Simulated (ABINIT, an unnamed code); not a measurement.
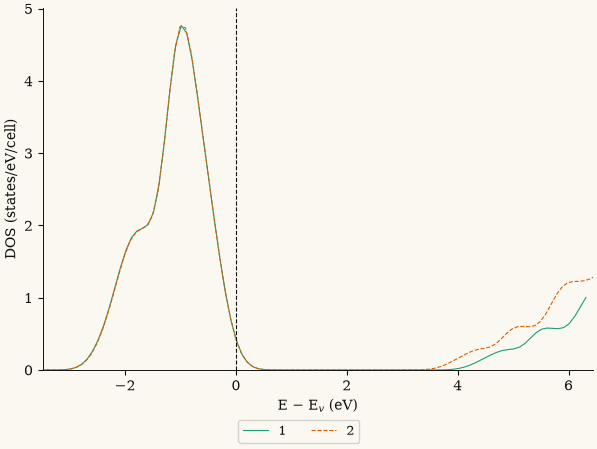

Total densities of states of rocksalt CaO, space group Fm-3m, 2 atoms in the primitive cell (cubic a = 4.807 Å), by two methods on the same cell. The DOS curves are built from the levels of the k mesh with Gaussians 0.55 eV wide, which also blur the band edges; ripples of that width can come from the mesh. Each is counted from its own valence-band top.

### Which curve is which? The methods: r2SCAN (ABINIT), revPBE (unnamed code).

1 is r2SCAN (ABINIT); 2 is revPBE (unnamed code). r2SCAN (ABINIT) gives a gap of 4.20 eV and revPBE (unnamed code) gives a gap of 3.74 eV.

Settings. r2SCAN (ABINIT): JTH PAW PBE v2.0, no spin polarisation, no spin-orbit coupling, 10×10×10 k mesh, 762 eV cutoff, Fermi-Dirac smearing of 0.05 eV (ABINIT). revPBE (unnamed code): unnamed-code PAW, no spin polarisation, no spin-orbit coupling, 10×10×10 k mesh, 420 eV cutoff, Fermi-Dirac smearing of 0.05 eV (unnamed code).

Gaps are the smallest over all k points computed. The two runs differ in program as well. The cell is at 4 GPa in revPBE (unnamed code) and −1 GPa in r2SCAN (ABINIT). The PAW data sets were made with another functional. LDA, GGA and most meta-GGA functionals understate gaps. The cell is a database's computed one.

Wall-clock times with 2 atoms in the input: revPBE band structure in the unnamed code, 1.3 s on 2 threads, on Arm Neoverse V1. The times give a sense of scale. The hosts were shared, so the times are rough. The unnamed code was a development build.
